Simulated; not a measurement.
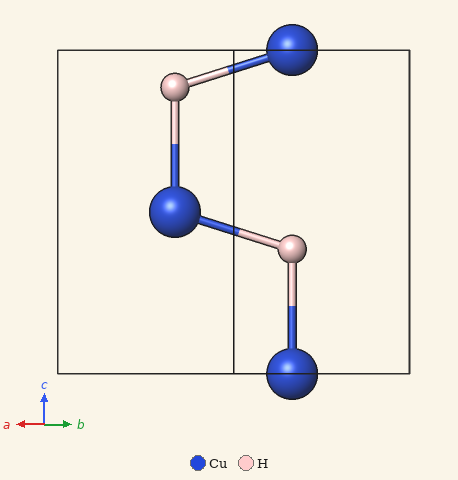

View along [110], drawn as a ball-and-stick model. The wireframe shows the conventional unit cell.

The box has a = 2.893 Å, b = 2.893 Å, c = 4.614 Å, α = 90.00°, β = 90.00°, γ = 120.00°.

**Determine the stoichiometry.**

CuH. The cell holds 2 Cu, 2 H, counting shared atoms by their share.

**How do the bonded atoms link up through the crystal?**

The bonds build a three-dimensional framework.

It goes back to a structure as deposited in the Crystallography Open Database. Earlier steps of the study may have refined or changed the cell and positions. It went into a calculation with the program.

Cost: the run behind this (4 atoms in its input) took 48 s (wall time) on one thread (processor not recorded). The program was a development build.
